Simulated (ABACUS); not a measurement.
## Geometry relaxation, with input and output: NaCl (part 2 of 2)

The same run, continued: NaCl (Fm-3m, 2 atoms in the cell); Kohn-Sham DFT of a periodic cell, PBE, PseudoDojo NC SR 0.5 PBE standard, no spin polarisation (ABACUS 3.10.1); cutoff 1360.57 eV, 7×7×7 k-mesh, fermi-dirac of 0.05 eV. The structure derives from a Materials Project entry.

Geometry of the input (Å; fractional positions):
```
0.0000  2.7941  2.7941
2.7941  0.0000  2.7941
2.7941  2.7941  0.0000
Cl 0.5000  0.5000  0.5000
Na 0.0000  0.0000  0.0000
```

**What the program printed, continued**
```
----------------------------------------------------------

 LCAO ALGORITHM --------------- ION=   1  ELEC=   4--------------------------------

 Density error is 0.000380490339264
----------------------------------------------------------
     Energy           Rydberg                 eV
----------------------------------------------------------
 E_KohnSham     -124.4897363419      -1693.7697567677
 E_Harris       -124.4905196567      -1693.7804143119
 E_Fermi        0.2534719322         3.4486625614
----------------------------------------------------------

 LCAO ALGORITHM --------------- ION=   1  ELEC=   5--------------------------------

 Density error is 7.86945753021e-05
----------------------------------------------------------
     Energy           Rydberg                 eV
----------------------------------------------------------
 E_KohnSham     -124.4897363770      -1693.7697572447
 E_Harris       -124.4907156693      -1693.7830812002
 E_Fermi        0.2534981060         3.4490186738
----------------------------------------------------------

 LCAO ALGORITHM --------------- ION=   1  ELEC=   6--------------------------------

 Density error is 6.06542863081e-06
----------------------------------------------------------
     Energy           Rydberg                 eV
----------------------------------------------------------
 E_KohnSham     -124.4897363786      -1693.7697572664
 E_Harris       -124.4897459252      -1693.7698871545
 E_Fermi        0.2534819416         3.4487987463
----------------------------------------------------------

 LCAO ALGORITHM --------------- ION=   1  ELEC=   7--------------------------------

 Density error is 1.75640750128e-06
----------------------------------------------------------
     Energy           Rydberg                 eV
----------------------------------------------------------
 E_KohnSham     -124.4897363786      -1693.7697572666
 E_Harris       -124.4897660762      -1693.7701613237
 E_Fermi        0.2534796611         3.4487677187
----------------------------------------------------------

 LCAO ALGORITHM --------------- ION=   1  ELEC=   8--------------------------------

 Density error is 1.60991775631e-07
----------------------------------------------------------
     Energy           Rydberg                 eV
----------------------------------------------------------
 E_KohnSham     -124.4897363786      -1693.7697572666
 E_Harris       -124.4897386580      -1693.7697882796
 E_Fermi        0.2534791168         3.4487603126
----------------------------------------------------------

 LCAO ALGORITHM --------------- ION=   1  ELEC=   9--------------------------------

 Density error is 6.45704091377e-09
----------------------------------------------------------
     Energy           Rydberg                 eV
----------------------------------------------------------
 E_KohnSham     -124.4897363786      -1693.7697572666
 E_KS(sigma->0) -124.4897363786      -1693.7697572666
 E_Harris       -124.4897364738      -1693.7697585624
 E_band         -17.5697951102       -239.0493261907
 E_one_elec     -75.2878607725       -1024.3438967366
 E_Hartree      41.7900785113        568.5831876212
 E_xc           -22.8301042638       -310.6195039218
 E_Ewald        -68.1618498536       -927.3895442293
 E_entropy(-TS) 0.0000000000         0.0000000000
 E_descf        0.0000000000         0.0000000000
 E_exx          0.0000000000         0.0000000000
 E_Fermi        0.2534790850         3.4487598799
----------------------------------------------------------

 charge density convergence is achieved
 final etot is -1693.7697573 eV
 EFERMI = 3.4487598799 eV

 STATE ENERGY(eV) AND OCCUPATIONS    NSPIN == 1
 1/20 kpoint (Cartesian) = 0.0000 0.0000 0.0000 (1304 pws)
       1       -48.1602     0.00583090
       2       -20.0818     0.00583090
       3       -20.0818     0.00583090
       4       -20.0818     0.00583090
       5       -11.7161     0.00583090
       6       0.885149     0.00583090
       7       0.885149     0.00583090
       8       0.885149     0.00583090
       9        6.06592    1.07988e-25
      10        13.7095        0.00000
      11        13.7095        0.00000
      12        13.7095        0.00000

 2/20 kpoint (Cartesian) = 0.025092 0.025092 0.025092 (1306 pws)
       1       -48.1601      0.0466472
       2       -20.0866      0.0466472
       3       -20.0822      0.0466472
       4       -20.0822      0.0466472
       5       -11.6606      0.0466472
       6       0.438692      0.0466472
       7       0.835859      0.0466472
       8       0.835859      0.0466472
       9        6.67505    4.42233e-30
      10        12.8657    7.48820e-84
      11        13.4697        0.00000
      12        13.4697        0.00000

 3/20 kpoint (Cartesian) = 0.050184 0.050184 0.050184 (1307 pws)
       1       -48.1598      0.0466472
       2       -20.0973      0.0466472
       3       -20.0831      0.0466472
       4       -20.0831      0.0466472
       5       -11.5319      0.0466472
       6      -0.359863      0.0466472
       7       0.729131      0.0466472
       8       0.729131      0.0466472
       9        7.80076    7.37553e-40
      10        11.6083    6.25288e-73
      11        12.4810    1.64445e-80
      12        12.4810    1.64445e-80

 4/20 kpoint (Cartesian) = 0.075276 0.075276 0.075276 (1307 pws)
       1       -48.1596      0.0466472
       2       -20.1058      0.0466472
       3       -20.0838      0.0466472
       4       -20.0838      0.0466472
       5       -11.4241      0.0466472
       6      -0.889851      0.0466472
       7       0.647202      0.0466472
       8       0.647202      0.0466472
       9        8.39377    5.21152e-45
      10        11.2509    7.94064e-70
      11        11.9264    1.07780e-75
      12        11.9264    1.07780e-75

 5/20 kpoint (Cartesian) = 0.0000 0.0000 0.050184 (1307 pws)
       1       -48.1600      0.0349854
       2       -20.0863      0.0349854
       3       -20.0831      0.0349854
       4       -20.0831      0.0349854
       5       -11.6440      0.0349854
       6       0.417438      0.0349854
       7       0.766335      0.0349854
       8       0.766335      0.0349854
       9        6.87770    5.76062e-32
      10        13.0009    3.76079e-85
      11        13.2889    1.18449e-87
      12        13.5860        0.00000

 6/20 kpoint (Cartesian) = 0.025092 0.075276 0.025092 (1314 pws)
       1       -48.1598       0.139942
       2       -20.0938       0.139942
       3       -20.0844       0.139942
       4       -20.0840       0.139942
       5       -11.5436       0.139942
       6      -0.156799       0.139942
       7       0.647065       0.139942
       8       0.649959       0.139942
       9        7.85728    7.14523e-40
      10        11.7666    7.90640e-74
      11        12.3496    6.82257e-79
      12        13.1648    5.66511e-86

[... levels at 14 further k points ...]

 correction force for each atom along direction 1 is 1.69775e-14
 correction force for each atom along direction 2 is -2.70971e-14
 correction force for each atom along direction 3 is 2.22962e-14
------------------------------------------------------------------------------------------
 TOTAL-FORCE (eV/Angstrom)
------------------------------------------------------------------------------------------
                       Cl1         0.0000000000         0.0000000000         0.0000000000
                       Na1         0.0000000000         0.0000000000         0.0000000000
------------------------------------------------------------------------------------------

----------------------------------------------------------------
 TOTAL-STRESS (KBAR)
----------------------------------------------------------------
         1.0202535995         0.0000000000         0.0000000000
        -0.0000000000         1.0202535995        -0.0000000000
        -0.0000000000         0.0000000000         1.0202535995
----------------------------------------------------------------
 TOTAL-PRESSURE: 1.020254 KBAR

 --------------------------------------------
 !FINAL_ETOT_IS -1693.7697572665808821 eV
 --------------------------------------------
```

**File opt.log**
```
       Step          Energy          fmax
LBFGS:    0    -1693.756736        0.225129
LBFGS:    1    -1693.758832        0.205714
LBFGS:    2    -1693.769757        0.014689
```

**Standard output**
```
ABACUS v3.10.1

               Atomic-orbital Based Ab-initio Computation at UStc

Local thread limit: 192

%%%%%%%%%%%%%%%%%%%%%%%%%%%%%%%%%%%%%%%%%%%%%%%%%%%%%%%%%%%%%%%%%%%%%%%%%%%%%%%%%%%%%%%%%%%%%%%%%%%%%%%%%
 Warning: the number of valence electrons in pseudopotential > 1 for Na: [Ne] 3s1
 Pseudopotentials with additional electrons can yield (more) accurate outcomes, but may be less efficient.
 If you're confident that your chosen pseudopotential is appropriate, you can safely ignore this warning.
%%%%%%%%%%%%%%%%%%%%%%%%%%%%%%%%%%%%%%%%%%%%%%%%%%%%%%%%%%%%%%%%%%%%%%%%%%%%%%%%%%%%%%%%%%%%%%%%%%%%%%%%%

 UNIFORM GRID DIM        : 50 * 50 * 50
 UNIFORM GRID DIM(BIG)   : 10 * 10 * 10
 ---------------------------------------------------------
 Self-consistent calculations for electrons
 ---------------------------------------------------------
 SPIN    KPOINTS         PROCESSORS  THREADS     NBASE
 1       20              4           4           27
 ---------------------------------------------------------
 Use Systematically Improvable Atomic bases
 ---------------------------------------------------------
 ELEMENT ORBITALS        NBASE       NATOM       XC
 Cl      2s2p1d-7au      13          1
 Na      3s2p1d-9au      14          1
 ---------------------------------------------------------
 Initial plane wave basis and FFT box
 ---------------------------------------------------------
 -------------------------------------------
 SELF-CONSISTENT :
 -------------------------------------------
 START CHARGE      : atomic
 ITER       ETOT/eV          EDIFF/eV         DRHO
 GE1     -1.69360632e+03   0.00000000e+00   5.5292e-02
 GE2     -1.69376459e+03  -1.58272278e-01   2.1226e-02
 GE3     -1.69376965e+03  -5.06365427e-03   9.6939e-03
 GE4     -1.69376976e+03  -1.03571524e-04   3.8049e-04
 GE5     -1.69376976e+03  -4.76983450e-07   7.8695e-05
 GE6     -1.69376976e+03  -2.17434032e-08   6.0654e-06
 GE7     -1.69376976e+03  -1.16009159e-10   1.7564e-06
 GE8     -1.69376976e+03  -7.73394390e-12   1.6099e-07
 GE9     -1.69376976e+03  -2.06882999e-11   6.4570e-09
----------------------------------------------------------------
 TOTAL-STRESS (KBAR)
----------------------------------------------------------------
         1.0202535995         0.0000000000         0.0000000000
        -0.0000000000         1.0202535995        -0.0000000000
        -0.0000000000         0.0000000000         1.0202535995
----------------------------------------------------------------
 TOTAL-PRESSURE: 1.020254 KBAR
```

**File mulliken.txt**
```
 0
CALCULATE THE MULLIkEN ANALYSIS FOR EACH ATOM
 Total charge:	16
Decomposed Mulliken populations
0                             Zeta of Cl              Spin 1
s                                      0              1.9743
s                                      1              0.0055
SUM OVER M+Zeta                                       1.9798

pz                                     0              1.8900
px                                     0              1.9100
py                                     0              1.9176
SUM OVER M                                            5.7176
pz                                     1              0.0114
px                                     1              0.0068
py                                     1              0.0041
SUM OVER M                                            0.0223
SUM OVER M+Zeta                                       5.7398

dz^2                                   0              0.0021
dxz                                    0              0.0019
dyz                                    0              0.0021
dx^2-y^2                               0              0.0015
dxy                                    0              0.0029
SUM OVER M                                            0.0105
SUM OVER M+Zeta                                       0.0105

SUM OVER M+Zeta+L                                     7.7301

Total Charge on atom:                 Cl              7.7301


1                             Zeta of Na              Spin 1
s                                      0              1.9995
s                                      1              0.1071
s                                      2              0.0023
SUM OVER M+Zeta                                       2.1089

pz                                     0              1.9991
px                                     0              1.9994
py                                     0              1.9992
SUM OVER M                                            5.9977
pz                                     1              0.0525
px                                     1              0.0601
py                                     1              0.0226
SUM OVER M                                            0.1353
SUM OVER M+Zeta                                       6.1329

dz^2                                   0              0.0108
dxz                                    0              0.0022
dyz                                    0              0.0036
dx^2-y^2                               0              0.0084
dxy                                    0              0.0031
SUM OVER M                                            0.0280
SUM OVER M+Zeta                                       0.0280

SUM OVER M+Zeta+L                                     8.2699

Total Charge on atom:                 Na              8.2699
```

**Trajectory as extended XYZ (Å, eV, eV/Å), 3 frames, from step=0 to step=2**
```
2
Lattice="0.0000 2.7941 2.7941 2.7941 0.0000 2.7941 2.7941 2.7941 0.0000" Properties=species:S:1:pos:R:3:forces:R:3 step=0 energy=-1693.75674 pressure_GPa=1.65
Cl    2.7941    2.7941    2.7941    0.0000   0.0000   0.0000
Na    0.0000    0.0000    0.0000    0.0000   0.0000   0.0000
2
Lattice="0.0000 2.7986 2.7986 2.7986 0.0000 2.7986 2.7986 2.7986 0.0000" Properties=species:S:1:pos:R:3:forces:R:3 step=1 energy=-1693.75883 pressure_GPa=1.50
Cl    2.7986    2.7986    2.7986    0.0000   0.0000   0.0000
Na    0.0000    0.0000    0.0000    0.0000   0.0000   0.0000
2
Lattice="0.0000 2.8467 2.8467 2.8467 0.0000 2.8467 2.8467 2.8467 0.0000" Properties=species:S:1:pos:R:3:forces:R:3 step=2 energy=-1693.76976 pressure_GPa=0.10
Cl    2.8467    2.8467    2.8467    0.0000   0.0000   0.0000
Na    0.0000    0.0000    0.0000    0.0000   0.0000   0.0000
```

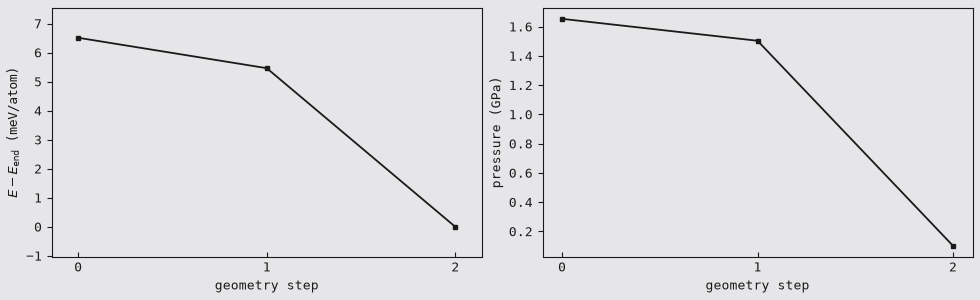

*Progress of the relaxation, step by step (steps are counted from 0).*

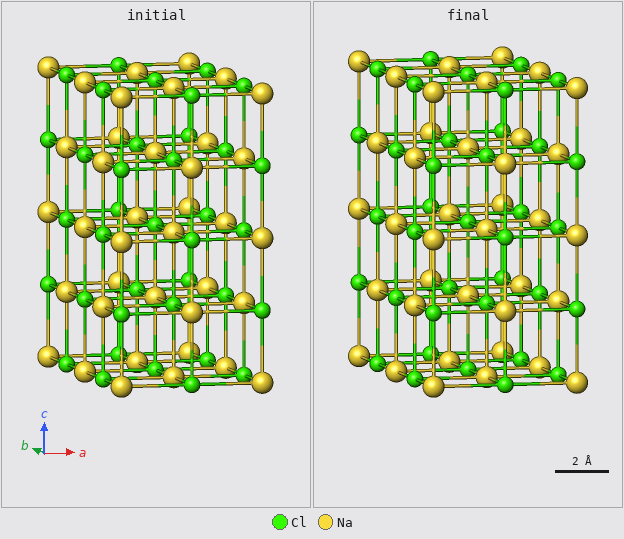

*Before (left) and after (right) the relaxation, at one scale (ball-and-stick view of the cell 4 times as large as that of the calculation, set on its symmetry axes, repeated 1 × 2 × 2, seen slightly off an axis).*

Over 2 geometry steps the energy falls by 6.5 meV per atom. All forces vanish by symmetry, so only the cell relaxes. Pressure: 1.65 GPa at the start and 0.10 GPa at the end. The atoms keep their places relative to the cell (all moves are under 0.005 Å). The drawn cell changes as follows: a = b = c 5.588 → 5.693 Å (+1.9 %); the volume changes by +5.8 %. Distances before and after: Cl1–Na2 2.794 → 2.847 Å. The space group stays Fm-3m (No. 225). (Atoms are counted from 1 in the order of the input.)

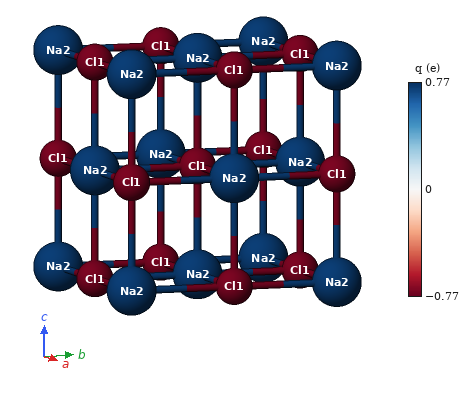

*Mulliken charges, as the colour of each atom (ball-and-stick view of the cell 4 times as large as that of the calculation, set on its symmetry axes, seen slightly off an axis; atoms are numbered from 1 in the order of the input).*

By element: Cl −0.73 and Na +0.73 e.

**Summary**

| quantity | value |
| --- | --- |
| outcome | converged |
| space group (tolerance 0.01 Å) | Fm-3m (225) |
| electrons treated | 16 |
| free energy | −1693.7698 eV |
| Fermi energy | 3.449 eV |
| gap on the k-point mesh | 5.18 eV |
| pressure | 0.10 GPa |
| final volume | 46.14 Å³ |
| largest force (length of the vector) at the end | under 0.001 eV/Å |
| final cell | a = 4.026 Å, b = 4.026 Å, c = 4.026 Å, α = 60.00°, β = 60.00°, γ = 60.00° |

**Remarks**

Points of doubt noted for this run: home made orbitals.

Hardware: 4 MPI ranks of Intel Xeon Platinum 8488C (Sapphire Rapids). The host was shared with other jobs.
